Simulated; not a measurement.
# GdMgGa: density-of-states calculation (part 3 of 3)

Continued. System: GdMgGa (disordered cell, 18 atoms in the cell). Method: DFT PBEsol, scalar-relativistic, plane waves, PAW, spin-polarised; cutoff 420 eV, 2×2×2 k-mesh, Gaussian smearing of 0.05 eV, collinear spins. The structure derives from a Materials Project entry. It belongs to a series of runs on one base structure; here: the glass on a finer mesh.

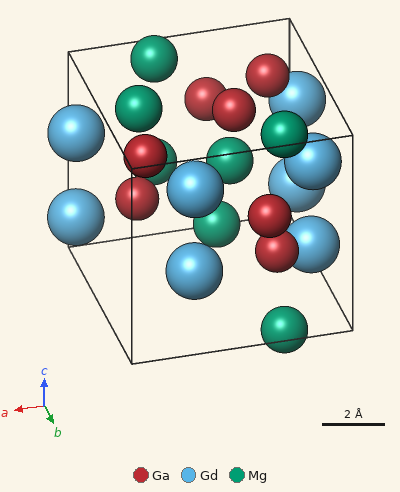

Figure 1. The structure as given in the input (spheres-only view of the cell of the calculation, seen at an oblique angle). An atom can appear more than once, as a periodic image.

### Output, continued
```
--- Löwdin populations: 18 sites ---
  site symbol       q [e]    m [muB]
     0     Ga     14.0842    -0.0474
     1     Ga     14.2200    -0.0172
     2     Ga     13.9265     0.0423
     3     Ga     13.8407    -0.0220
     4     Ga     14.0857    -0.0477
     5     Ga     14.0982     0.0093
     6     Gd     17.8257     7.3387
     7     Gd     18.0531     7.3459
     8     Gd     17.9917     7.3516
     9     Gd     18.0369     7.3523
    10     Gd     17.8835     7.3881
    11     Gd     17.9394     7.3229
    12     Mg      8.6262    -0.0016
    13     Mg      8.7713    -0.0135
    14     Mg      8.8641     0.0022
    15     Mg      8.8000     0.0005
    16     Mg      8.7573    -0.0083
    17     Mg      8.8895     0.0072
  spilling = 0.005309 (of n_electrons = 246.000000)
--- Bader charges: 18 sites ---
  site symbol  charge [e]  shift [e]    m [muB]
     0     Ga     -1.8688     0.0000     0.0871
     1     Ga     -1.7272     0.0000     0.0324
     2     Ga     -1.4578     0.0000     0.1218
     3     Ga     -1.4358     0.0000     0.0405
     4     Ga     -2.0607     0.0001     0.0985
     5     Ga     -1.6987     0.0000     0.0990
     6     Gd      0.8568     0.0000     7.2491
     7     Gd      0.8763     0.0001     7.2230
     8     Gd      0.8795     0.0000     7.2350
     9     Gd      0.9043     0.0000     7.2354
    10     Gd      0.9065     0.0000     7.2797
    11     Gd      0.9344     0.0000     7.2066
    12     Mg      1.2524     0.0001     0.0085
    13     Mg      0.8709     0.0001     0.0166
    14     Mg      0.5677     0.0002     0.0344
    15     Mg      0.7867     0.0000     0.0637
    16     Mg      0.7844     0.0001     0.0215
    17     Mg      0.6292     0.0002     0.0606
  estimated error of the sums over rays = 8.5e-4 e
```

### File bader_charges.tsv
```
# site	symbol	x_ang	y_ang	z_ang	partial_charge_e	electrons	volume_ang3	relative_density_drop	shared_charge_e	partial_wave_shift_e	spin_moment_mub
# quadrature_error_electrons = 8.5e-4
0	Ga	5.9366	2.7441	3.2370	-1.86875	32.86875	34.49	-	-1.86875	0.00002	0.08713
1	Ga	2.8101	7.4677	4.8677	-1.72722	32.72722	32.10	-	-1.72722	0.00002	0.03243
2	Ga	1.3119	1.9982	6.7147	-1.45783	32.45783	29.35	-	-1.45783	0.00001	0.12182
3	Ga	2.2308	6.3088	2.7423	-1.43580	32.43580	30.31	-	-1.43580	0.00005	0.04046
4	Ga	6.6004	6.0120	6.9429	-2.06075	33.06075	33.28	-	-2.06075	0.00006	0.09849
5	Ga	2.9765	3.8225	6.7728	-1.69875	32.69875	31.70	-	-1.69875	0.00003	0.09897
6	Gd	0.5188	4.5730	4.8304	0.85679	63.14321	24.24	-	0.85679	0.00003	7.24906
7	Gd	-0.0684	0.6493	1.5322	0.87631	63.12369	24.09	-	0.87631	0.00006	7.22303
8	Gd	4.6407	5.0817	4.7713	0.87950	63.12050	23.18	-	0.87950	0.00000	7.23502
9	Gd	4.6146	4.8730	1.5151	0.90427	63.09573	23.58	-	0.90427	0.00000	7.23544
10	Gd	0.5033	4.3142	1.4926	0.90652	63.09348	23.75	-	0.90652	0.00000	7.27971
11	Gd	7.3784	0.5712	4.6948	0.93444	63.06556	23.22	-	0.93444	0.00000	7.20665
12	Mg	2.0280	6.4744	7.2640	1.25242	10.74758	9.10	-	1.25242	0.00012	0.00852
13	Mg	2.7647	2.5929	4.0642	0.87093	11.12907	13.82	-	0.87093	0.00012	0.01656
14	Mg	3.0376	1.9963	1.3244	0.56767	11.43233	16.66	-	0.56767	0.00017	0.03438
15	Mg	5.9203	2.8626	-0.7226	0.78671	11.21329	14.69	-	0.78671	0.00003	0.06365
16	Mg	4.6897	0.3129	2.9907	0.78438	11.21562	13.95	-	0.78438	0.00006	0.02152
17	Mg	4.6624	0.2958	6.9094	0.62915	11.37085	16.55	-	0.62915	0.00022	0.06062
```

### File populations.tsv
```
# site	symbol	l	j	q_up	q_dn
# orbitals = lowdin
# n_electrons = 246.000000
# spilling = 0.005309
# projection_atom_Gd: [Kr 4d10] 4f7 5s2 5p6 5d1 6s2
0	Ga	0_4S	-	0.658898	0.677101
0	Ga	1_4P	-	1.366776	1.397252
0	Ga	2_3D	-	4.992743	4.991463
1	Ga	0_4S	-	0.697859	0.703085
1	Ga	1_4P	-	1.410731	1.423098
1	Ga	2_3D	-	4.992821	4.992454
2	Ga	0_4S	-	0.640029	0.652110
2	Ga	1_4P	-	1.352080	1.298664
2	Ga	2_3D	-	4.992305	4.991356
3	Ga	0_4S	-	0.628574	0.640103
3	Ga	1_4P	-	1.288597	1.299912
3	Ga	2_3D	-	4.992201	4.991346
4	Ga	0_4S	-	0.655064	0.668674
4	Ga	1_4P	-	1.372377	1.408149
4	Ga	2_3D	-	4.991553	4.989902
5	Ga	0_4S	-	0.654568	0.668575
5	Ga	1_4P	-	1.407172	1.384772
5	Ga	2_3D	-	4.991981	4.991120
6	Gd	0_5S	-	0.977023	0.979604
6	Gd	0_6S	-	0.274626	0.238914
6	Gd	1_5P	-	2.984573	2.972116
6	Gd	2_5D	-	1.352180	0.915919
6	Gd	3_4F	-	6.993789	0.136932
7	Gd	0_5S	-	0.976239	0.978279
7	Gd	0_6S	-	0.301220	0.269517
7	Gd	1_5P	-	2.984926	2.973864
7	Gd	2_5D	-	1.443254	1.003500
7	Gd	3_4F	-	6.993865	0.128409
8	Gd	0_5S	-	0.973994	0.976363
8	Gd	0_6S	-	0.278924	0.251304
8	Gd	1_5P	-	2.983272	2.970699
8	Gd	2_5D	-	1.442519	0.997740
8	Gd	3_4F	-	6.992918	0.123960
9	Gd	0_5S	-	0.974992	0.977143
9	Gd	0_6S	-	0.293807	0.264386
9	Gd	1_5P	-	2.983984	2.971836
9	Gd	2_5D	-	1.448146	1.004473
9	Gd	3_4F	-	6.993677	0.124478
10	Gd	0_5S	-	0.975852	0.978172
10	Gd	0_6S	-	0.278004	0.241497
10	Gd	1_5P	-	2.984493	2.972102
10	Gd	2_5D	-	1.403641	0.935318
10	Gd	3_4F	-	6.993824	0.120612
11	Gd	0_5S	-	0.973690	0.975596
11	Gd	0_6S	-	0.277045	0.248481
11	Gd	1_5P	-	2.982533	2.969728
11	Gd	2_5D	-	1.405100	0.986380
11	Gd	3_4F	-	6.992778	0.128090
12	Mg	0_2S	-	0.995561	0.995450
12	Mg	0_3S	-	0.316929	0.318695
12	Mg	1_2P	-	2.999815	2.999796
13	Mg	0_2S	-	0.996384	0.996272
13	Mg	0_3S	-	0.382646	0.396292
13	Mg	1_2P	-	2.999849	2.999832
14	Mg	0_2S	-	0.996825	0.996747
14	Mg	0_3S	-	0.436467	0.434342
14	Mg	1_2P	-	2.999854	2.999833
15	Mg	0_2S	-	0.996803	0.996652
15	Mg	0_3S	-	0.403580	0.403262
15	Mg	1_2P	-	2.999878	2.999843
16	Mg	0_2S	-	0.995419	0.995291
16	Mg	0_3S	-	0.379364	0.387799
16	Mg	1_2P	-	2.999713	2.999682
17	Mg	0_2S	-	0.996569	0.996508
17	Mg	0_3S	-	0.451904	0.444792
17	Mg	1_2P	-	2.999853	2.999836
```

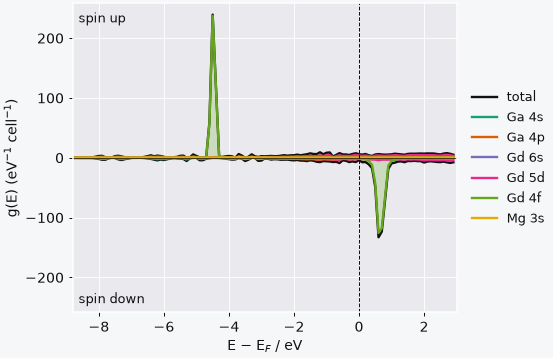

Figure 2. Density of states (projected on Löwdin-orthogonalised atomic shells), with energies from the Fermi level. There are states at the Fermi level: a metal at this level of theory.

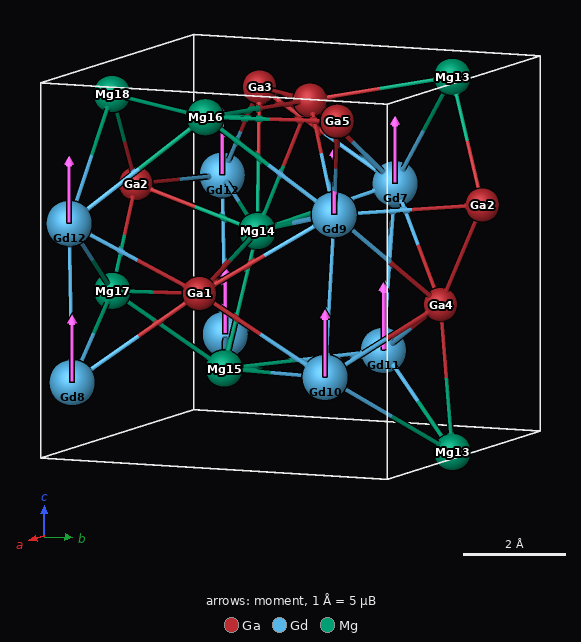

Figure 3. Magnetic moments of the sites as pink arrows (ball-and-stick view of the cell of the calculation, seen slightly off an axis; atoms are numbered from 1 in the order of the input); small moments hardly show. The run is collinear, so the axis drawn is arbitrary. Site moments: Gd11 (7.06 μB); Gd8, Gd10 (7.05 μB); Gd7, Gd9 (7.03 μB); Gd12 (7.01 μB). They are counted near the atoms and needn't add up to the moment of the cell.

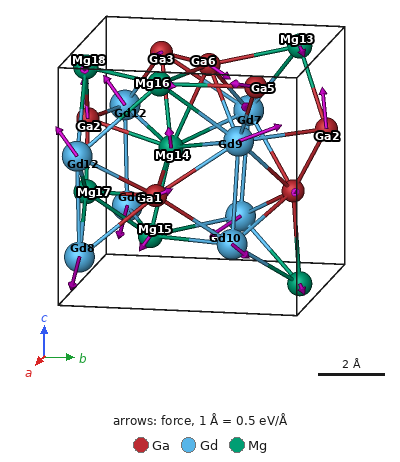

Figure 4. Forces on the atoms as pink arrows (ball-and-stick view of the cell of the calculation, seen slightly off an axis; atoms are numbered from 1 in the order of the input). The largest act on Gd9 (0.72 eV/Å); Ga2 (0.66 eV/Å); Gd11 (0.65 eV/Å); Gd8 (0.64 eV/Å), among others. The geometry is not a stationary point of this energy.

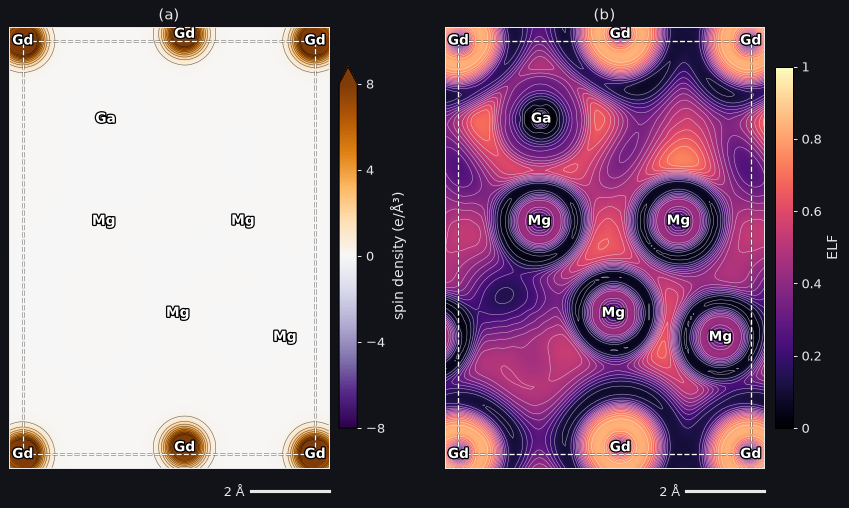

Figure 5. (a) spin density (up minus down); (b) ELF on the (110) plane of the calculation cell. Atoms in the plane: Ga, Gd and Mg. Mg–Ga (2.62 Å): the ELF is about 0.55 at the midpoint (no localised pair between them). Mg–Mg (2.82 Å): the ELF peaks at about 0.60 between the atoms. Gd–Mg (3.09 Å): the ELF is about 0.15 at the midpoint (no localised pair between them). The ELF has a maximum of about 0.55 in the space between the atoms. The strong features right at Gd lie inside the PAW spheres (semicore, d or f shells) and say nothing about bonding. The cell of the calculation (18 atoms) carries 44.1 μB net. Core electrons are frozen (PAW), so the fields are smoothed inside the atomic spheres.

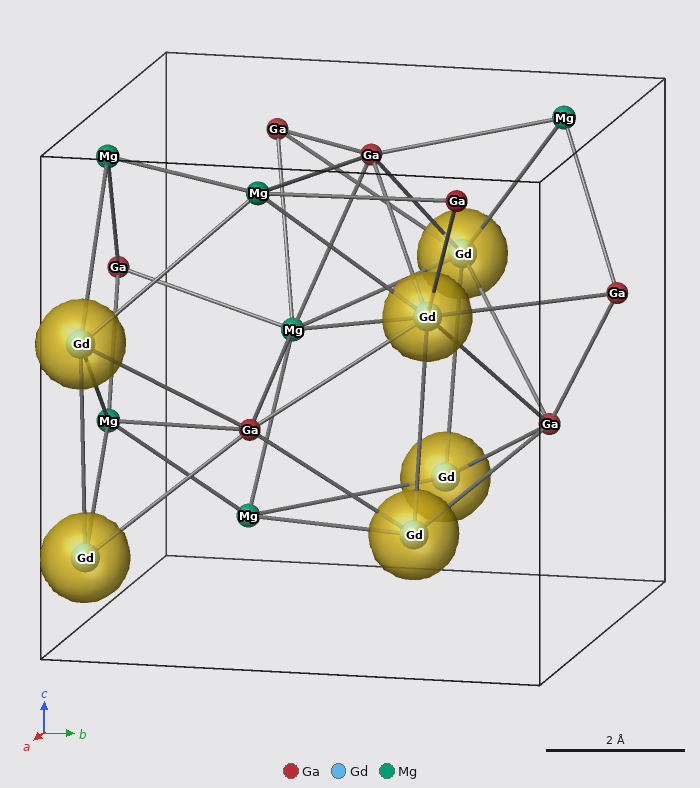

Figure 6. Isosurface of the spin density at +1.5 e/Å³ (yellow), seen slightly off an axis. Sticks mark near contacts. The outline is the calculation cell. The cell of the calculation (18 atoms) carries 44.1 μB net.

This output came from the following input.

### Input
```yaml
crystal:
  lattice:
    - [7.4773369712, 0.0, 0.0]
    - [0.0, 7.4773369712, 0.0]
    - [0.0, 0.0, 7.4773369712]
  atoms:
    - { symbol: Ga, position: [0.7939459391, 0.3669853791, 0.4329112021] }
    - { symbol: Ga, position: [0.3758146116, 0.9987064789, 0.6509994364] }
    - { symbol: Ga, position: [0.1754536161, 0.2672303497, 0.8980047116] }
    - { symbol: Ga, position: [0.2983474803, 0.8437265093, 0.3667481162] }
    - { symbol: Ga, position: [0.8827149199, 0.8040333092, 0.9285216228] }
    - { symbol: Ga, position: [0.3980718612, 0.5112094804, 0.9057707626] }
    - { symbol: Gd, position: [0.0693866305, 0.6115866907, 0.6459999857], spin: 7.89 }
    - { symbol: Gd, position: [-0.0091533123, 0.0868325258, 0.204917719], spin: 7.73 }
    - { symbol: Gd, position: [0.6206300999, 0.6796090087, 0.6381034311], spin: 7.74 }
    - { symbol: Gd, position: [0.6171394059, 0.6517060067, 0.2026230283], spin: 7.77 }
    - { symbol: Gd, position: [0.0673135608, 0.5769767935, 0.1996111651], spin: 7.86 }
    - { symbol: Gd, position: [0.9867749094, 0.0763974649, 0.6278645254], spin: 7.72 }
    - { symbol: Mg, position: [0.2712239352, 0.865871629, 0.9714642695] }
    - { symbol: Mg, position: [0.3697380923, 0.3467708435, 0.5435367402] }
    - { symbol: Mg, position: [0.4062389299, 0.26698642, 0.1771275932] }
    - { symbol: Mg, position: [0.7917617602, 0.3828376189, -0.0966405453] }
    - { symbol: Mg, position: [0.6271837508, 0.0418500862, 0.3999729681] }
    - { symbol: Mg, position: [0.623539605, 0.0395529997, 0.9240470085] }
basis:
  ecutwfc: 420
kpoints:
  mp_grid: { grid: [2, 2, 2] }
hamiltonian:
  xc: pbesol
scf:
  occupations: { method: gaussian, width: 0.05 }
  lower_state_search: "off"
  n_extra_bands: 126
output:
  forces: true
  stress: true
  eigenvalues: true
  populations: true
  dos: { projected: true, de: 0.05 }
  bader: true
  write_density: true
  write_potential: true
  elf: true
  volumetric_format: npy
magnetization:
  spin_polarized: true
checkpoint:
  read: start.run
  write: ck
  compress: false
  write_wavefunctions: false
  write_every: 100000
```

Command:
```bash
dft run input.yaml --threads 8 --pin off --max-ram 14336MiB --backend cpu --events-out ev --progress --plain --runs-dir out
```

### Results in brief

```tsv
quantity	value
outcome	converged
electrons treated	246
free energy	−89303.8848 eV
Fermi energy	10.096 eV
gap on the k-point mesh	none (metallic)
net moment of the cell	44.11 μB
integrated absolute moment	44.46 μB
pressure	0.49 GPa
largest force (length of the vector)	0.721 eV/Å
hardware	8 threads of Arm Neoverse V1, 24 GiB of memory available, shared host
wall time	82 s (CPU time 10 min)
peak memory	3.6 GiB
```

The electronic state found may not be the lowest one.
